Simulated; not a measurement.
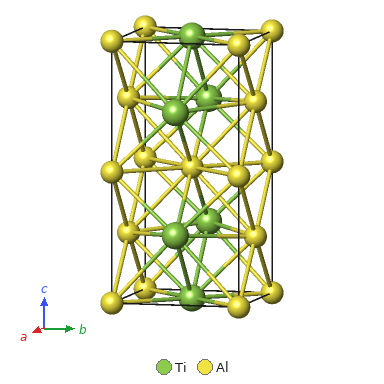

System: Ti₃Al₅, space group Pmmm (No. 47). The picture shows the conventional cell.

Starting cell:
```
Ti Al
1.0
     3.90163    0.00000    0.00000
     0.00000    4.02272    0.00000
     0.00000    0.00000    8.07057
Ti Al
3 5
Direct
  0.00000 0.50000 0.26487
  0.00000 0.50000 0.73513
  0.50000 0.50000 0.00000
  0.00000 0.00000 0.00000
  0.00000 0.00000 0.50000
  0.50000 0.50000 0.50000
  0.50000 0.00000 0.24233
  0.50000 0.00000 0.75767
```

One of the inputs:
```
crystal:
  lattice:
    - [3.90101378, 0.0, 0.0]
    - [0.0, 4.01393894, 0.0]
    - [0.0, 0.0, 8.0832905]
  atoms:
    - { symbol: Ti, position: [0.0, 0.5, 0.26506523] }
    - { symbol: Ti, position: [0.0, 0.5, 0.73493477] }
    - { symbol: Ti, position: [0.5, 0.5, 0.0] }
    - { symbol: Al, position: [0.0, 0.0, 0.0] }
    - { symbol: Al, position: [0.0, 0.0, 0.5] }
    - { symbol: Al, position: [0.5, 0.5, 0.5] }
    - { symbol: Al, position: [0.5, 0.0, 0.24223368] }
    - { symbol: Al, position: [0.5, 0.0, 0.75776632] }
basis:
  ecutwfc: 500
kpoints:
  mp_grid: { grid: [10, 10, 6] }
hamiltonian:
  xc: r2scan
scf:
  occupations: { method: gaussian, width: 0.1 }
output:
  forces: true
  stress: true
  eigenvalues: true
  write_density: true
  write_potential: true
  elf: true
  volumetric_format: npy
relax:
  adjacent_minimum: "off"
  f_tol: 0.005
  max_steps: 80
  cell: { stress_tol: 0.05 }
```

Command:
```bash
dft run input.yaml --threads 2 --pin off --max-ram 5120MiB --backend cpu --events-out ev --progress --plain --runs-dir out
```

How it was computed, with an electronic-structure code: third-order Birch-Murnaghan fit to density functional energies at scaled volumes of the given relaxed cell, shape and atoms relaxed at each volume (as far as symmetry leaves them free); energies count from the fitted minimum; plane waves with PAW datasets, Γ-centred k mesh. Level: r2SCAN, no spin polarisation.

```csv
setting,value
wave cutoff,500 eV
k mesh,10×10×6
occupations,Gaussian
smearing width,0.1 eV
```

What does the calculation give for the energy above the minimum and pressure against volume? The volume takes the values 14.409, 14.884, 15.359, 15.834, 16.309, 16.784 Å³/atom.

A third-order Birch–Murnaghan fit gives V0 = 15.83 Å³/atom, B0 = 118 GPa and B′ = 3.9. The energy above the minimum is 54.8 meV/atom at volume 14.409 Å³/atom and 19.0 meV/atom at 16.784 Å³/atom; the lowest computed point is at volume 15.834 Å³/atom (0.0 meV/atom). The pressure falls from 13.32 GPa at volume 14.409 Å³/atom to −6.10 GPa at 16.784 Å³/atom, and changes sign near 15.83 Å³/atom. The solid is metallic at every point.

| volume (Å³/atom) | energy above the minimum (meV/atom) | pressure (GPa) |
| --- | --- | --- |
| 14.409 | 54.8 | 13.32 |
| 14.884 | 23.1 | 8.20 |
| 15.359 | 5.5 | 3.80 |
| 15.834 | 0.0 | 0.00 |
| 16.309 | 5.0 | −3.28 |
| 16.784 | 19.0 | −6.10 |

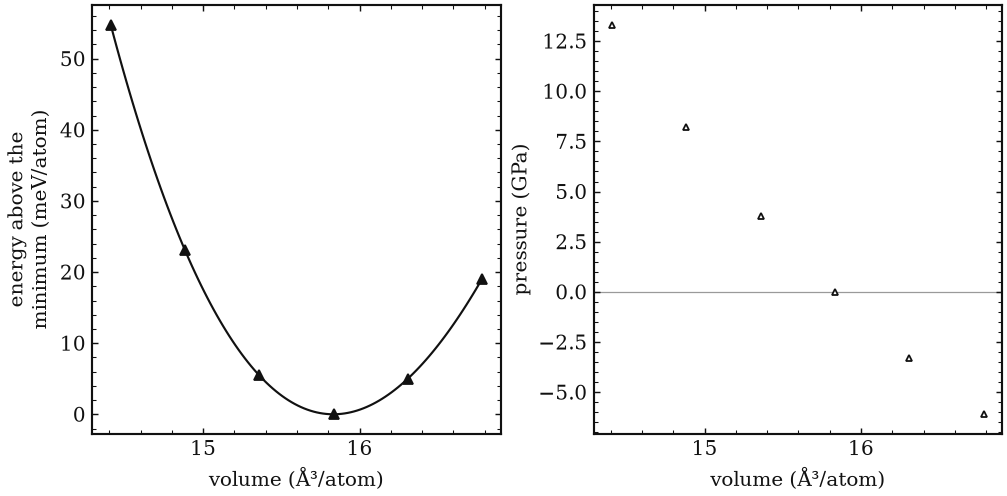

Wall times with 8 atoms in the input, where recorded: r2SCAN cell relaxation, 2.2 min on 2 threads of virtual AMD Turin (Zen 5); r2SCAN fixed-volume relaxation (5 runs), 2.2 to 3.7 min each on 2 threads of Intel Xeon Platinum 8259CL (Skylake/Cascade Lake). Each time covers all that its run computed. The hosts were shared, and the program was a development build.
